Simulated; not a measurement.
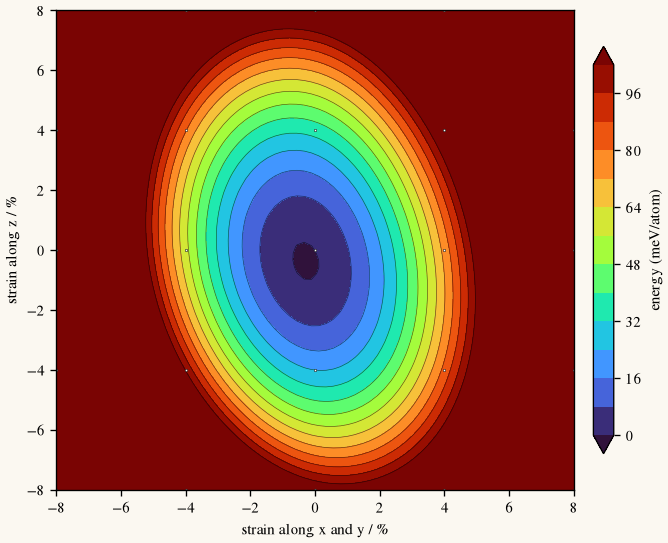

C (Fd-3m, No. 227; 2 atoms in the cell). 
- The cell is strained homogeneously, by one strain along x and y and another along z, with fractional coordinates fixed (x, y and z along the cube axes).
- First axis: strain along x and y. Second axis: strain along z.
- The scan uses a 5 × 5 grid.
- Points are written as (first, second).
- All energies are given in meV/atom relative to the lowest grid point.
- The reference cell is the one listed in the database, not relaxed at this level.
- The calculation used DFT PBEsol, scalar-relativistic, plane waves, PAW. Settings: cutoff 420 eV, k-mesh 12×12×12, gaussian smearing 0.05 eV, no spin polarisation.

Drawn: filled contours, dots at the grid points, one colour for all values above the top of the scale. Between grid points the surface is interpolated.

Estimate the clamped-ion elastic constants that this map fixes.

Answer. With the cell volume of 11.3 Å³, the curvatures of the interpolated surface at its minimum give C₁₁ + C₂₂ + 2C₁₂ ≈ 2400 GPa, C₃₃ ≈ 1100 GPa and C₁₃ + C₂₃ ≈ 280 GPa (clamped ions, Cartesian axes of the cell). A stretch of 1 % along z with free sides (kept equal in x and y) would change the in-plane lengths by about −0.12 %.
